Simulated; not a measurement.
```yaml
crystal:
  lattice:
    - [7.73375, 0.00000, 0.00000]
    - [0.00000, 7.73375, 0.00000]
    - [0.00000, 0.00000, 24.46858]
  atoms:
    - { symbol: In, position: [0.25000, 0.25000, 0.34738] }
    - { symbol: In, position: [0.25000, 0.75000, 0.34738] }
    - { symbol: In, position: [0.75000, 0.25000, 0.34738] }
    - { symbol: In, position: [0.75000, 0.75000, 0.34738] }
    - { symbol: P, position: [0.50000, 0.50000, 0.34738] }
    - { symbol: P, position: [0.50000, 0.00000, 0.34738] }
    - { symbol: P, position: [0.00000, 0.50000, 0.34738] }
    - { symbol: P, position: [0.00000, 0.00000, 0.34738] }
    - { symbol: In, position: [0.50000, 0.49823, 0.45731] }
    - { symbol: In, position: [0.50000, 0.00177, 0.45731] }
    - { symbol: In, position: [0.00000, 0.50367, 0.45969] }
    - { symbol: In, position: [0.00000, 0.99633, 0.45969] }
    - { symbol: P, position: [0.74114, 0.75000, 0.46153] }
    - { symbol: P, position: [0.74604, 0.25000, 0.45905] }
    - { symbol: P, position: [0.25886, 0.75000, 0.46153] }
    - { symbol: P, position: [0.25396, 0.25000, 0.45905] }
    - { symbol: In, position: [0.74275, 0.75000, 0.57029] }
    - { symbol: In, position: [0.75449, 0.25000, 0.56532] }
    - { symbol: In, position: [0.25725, 0.75000, 0.57029] }
    - { symbol: In, position: [0.24551, 0.25000, 0.56532] }
    - { symbol: P, position: [0.00000, 0.99671, 0.57115] }
    - { symbol: P, position: [0.00000, 0.50329, 0.57115] }
    - { symbol: P, position: [0.50000, 0.00332, 0.58721] }
    - { symbol: P, position: [0.50000, 0.49668, 0.58721] }
    - { symbol: Li, position: [0.50000, 0.25000, 0.65058] }
```

Relaxed with some atoms or directions held in place (force components of up to 0.4 eV/Å remain); computed without spin polarisation.

The calculation used DFT PBE+D3(BJ), scalar-relativistic, plane waves, PAW.

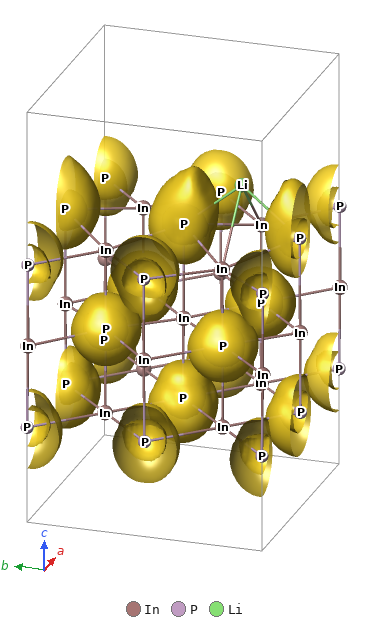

LiIn₁₂P₁₂ (slab). Isosurface of the electron localisation function at 0.75 (yellow), seen at an oblique angle. Core shells and regions of very low density are left out. Sticks mark near contacts.

> What do the ELF domains correspond to?

The surface consists of twelve regions wrapped around P (the valence shell of each), counted in one cell of 25 atoms. Counts are for one cell; the picture repeats the cell along the surface. Profiles from the grid: Li–P (2.46 Å): the ELF peaks at about 0.85 in the valence shell of P, 0.9 Å from its nucleus, and is about 0.80 at the midpoint. In–P (2.60 Å): the ELF peaks at about 0.85 in the valence shell of P, 0.8 Å from its nucleus, and is about 0.50 at the midpoint.

The PBE+D3(BJ) relaxation behind this (25 atoms in its input) took 7.1 min on 4 threads of Arm Neoverse V2, with a peak memory of 4.3 GiB. Launch command: `dft run input.yaml --threads 4 --pin off --max-ram 10240MiB --backend cpu --events-out ev --progress --plain --runs-dir out`. The host was shared, and the program was a development build.
